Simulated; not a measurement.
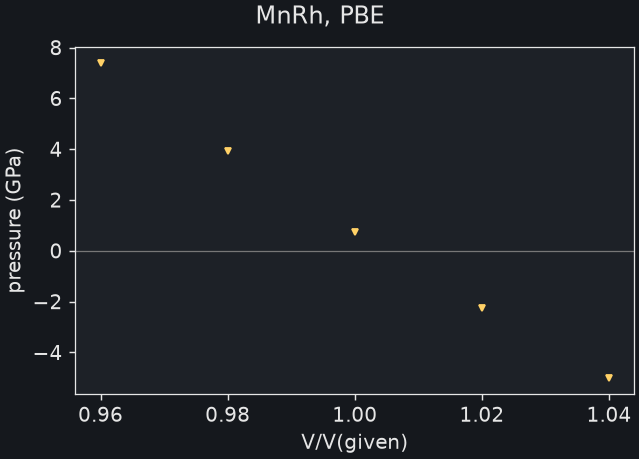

The figure shows the pressure against V/V(given) for MnRh, space group P4/mmm (No. 123).

The given structure:
```yaml
crystal:
  lattice:
    - [2.77893, 0.00000, 0.00000]
    - [0.00000, 2.77893, 0.00000]
    - [0.00000, 0.00000, 3.56000]
  atoms:
    - { symbol: Mn, position: [0.00000, 0.00000, 0.00000] }
    - { symbol: Rh, position: [0.50000, 0.50000, 0.50000] }
```

Computed with an electronic-structure code: periodic Kohn-Sham DFT of a crystal at fixed atoms, scaled to the stated factor times the given cell; pressure positive in compression. Level: PBE, collinear spin. The state reached is ferromagnetic.

| setting | value |
| --- | --- |
| method | frozen-core PAW |
| relativity | scalar |
| k mesh | 12×12×9 |
| occupations | Fermi–Dirac |
| smearing width | 0.05 eV |
| wave cutoff | 420 eV |
| PAW set | soft_2 |

V(given) is 13.75 Å³/atom.

From this curve and the settings, what does the calculation give for the cell moment and largest field gradient Vzz at the same points?

The cell moment rises from 3.192 μB at V/V(given) 0.96 to 3.595 μB at 1.04. The largest field gradient Vzz rises from 2.989 1e21 V/m² at V/V(given) 0.96 to 4.130 1e21 V/m² at 1.04.

```csv
V/V(given),cell moment (μB),largest field gradient Vzz (1e21 V/m²)
0.96,3.192,2.989
0.98,3.325,3.453
1.00,3.436,3.802
1.02,3.523,4.020
1.04,3.595,4.130
```

Note: field gradient without spin-orbit coupling on heavy atoms; no gap: field gradients move with the k mesh; the atomic fractions, and in a volume scan the shape, are frozen while scaling, which makes layered, chain and framework solids too stiff.

Timing: 5 timed runs behind this (inputs of 2 atoms) took 16 to 53 s of wall time each (median 17 s), on one thread (processor not recorded). The program was a development build.
